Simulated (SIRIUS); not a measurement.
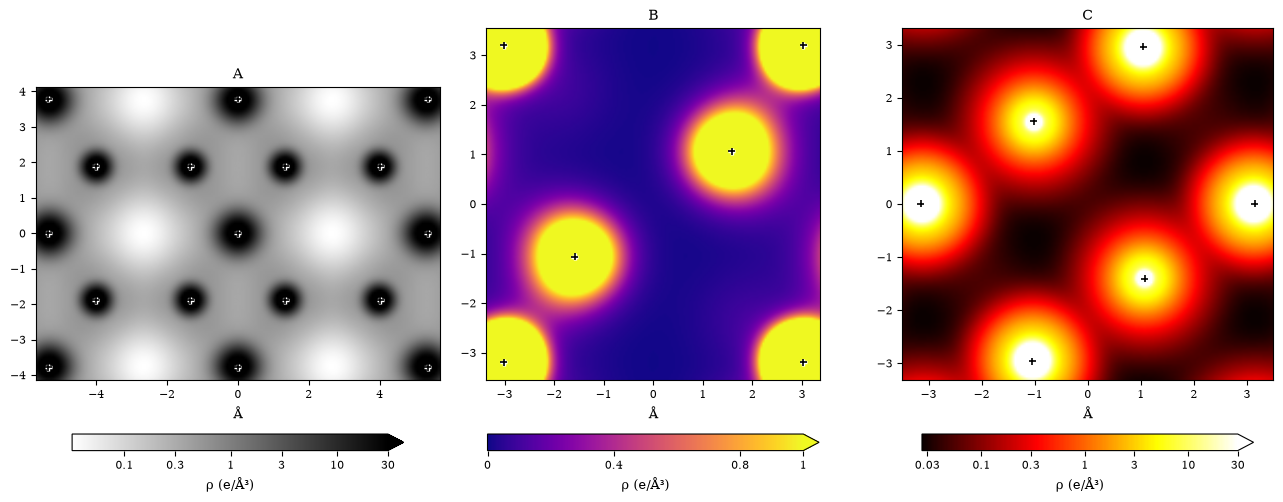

The total electron density of 3 systems, each on a plane through atoms (crosses mark nuclei in the plane).

Method: Kohn-Sham DFT of a periodic cell, PBE, all-electron FP-LAPW in SIRIUS 7.12.0.

System 1: CoSi2, the (110) plane of the conventional cell. Space group Fm-3m; spin-polarised.

```cif
data_structure
_symmetry_space_group_name_H-M 'P 1'
_symmetry_Int_Tables_number 1
_cell_length_a 5.3560
_cell_length_b 5.3560
_cell_length_c 5.3560
_cell_angle_alpha 90.000
_cell_angle_beta 90.000
_cell_angle_gamma 90.000
_cell_volume 153.65
loop_
_atom_site_label
_atom_site_type_symbol
_atom_site_fract_x
_atom_site_fract_y
_atom_site_fract_z
_atom_site_occupancy
Co1 Co 0.00000 0.00000 0.00000 1
Co2 Co 0.50000 0.50000 0.00000 1
Co3 Co 0.50000 0.00000 0.50000 1
Co4 Co 0.00000 0.50000 0.50000 1
Si1 Si 0.75000 0.25000 0.25000 1
Si2 Si 0.25000 0.75000 0.25000 1
Si3 Si 0.25000 0.25000 0.75000 1
Si4 Si 0.75000 0.75000 0.75000 1
Si5 Si 0.25000 0.25000 0.25000 1
Si6 Si 0.75000 0.75000 0.25000 1
Si7 Si 0.75000 0.25000 0.75000 1
Si8 Si 0.25000 0.75000 0.75000 1
```

System 2: SrO, the (010) plane of the standardised cell. Space group P1.

```cif
data_structure
_symmetry_space_group_name_H-M 'P 1'
_symmetry_Int_Tables_number 1
_cell_length_a 6.2861
_cell_length_b 3.6293
_cell_length_c 3.6293
_cell_angle_alpha 90.000
_cell_angle_beta 125.264
_cell_angle_gamma 90.000
_cell_volume 67.61
loop_
_atom_site_label
_atom_site_type_symbol
_atom_site_fract_x
_atom_site_fract_y
_atom_site_fract_z
_atom_site_occupancy
Sr1 Sr 0.00094 0.50000 0.49804 1
Sr2 Sr 0.50094 0.00000 0.49804 1
O1 O 0.01367 0.00172 0.02237 1
O2 O 0.51367 0.50172 0.02237 1
```

System 3: ZrS2, the (110) plane of the conventional cell. Space group P-3m1; a cell that goes back to a database of computed crystals (as listed there, or changed since), not necessarily the ambient phase.

```
Zr S
1.0
     3.69138    0.00000    0.00000
    -1.84569    3.19683    0.00000
     0.00000    0.00000    6.04108
Zr S
1 2
Cartesian
  0.0000 0.0000 0.0000
  0.0000 2.1312 1.4372
  1.8457 1.0656 4.6038
```

Which map belongs to which system?

Answer. Panel A is system 1, CoSi2: the plane holds Co and Si. Co–Si (2.32 Å): ρ is about 0.49 e/Å³ halfway. Panel B is system 3, ZrS2: the plane holds Zr and S. Zr–S (2.57 Å): ρ is about 0.43 e/Å³ halfway. Panel C is system 2, SrO: the plane holds Sr and O. Sr–O (2.50 Å): the density is about 0.27 e/Å³ at the midpoint.

Wall times: PBE band structure (2 runs, 3 atoms), 2.5 to 2.7 min each; PBE single point (2 atoms), 14 min. They ran on one thread of Arm Neoverse V1. The times give a sense of scale, and aren't a controlled comparison. The hosts were shared with other jobs.
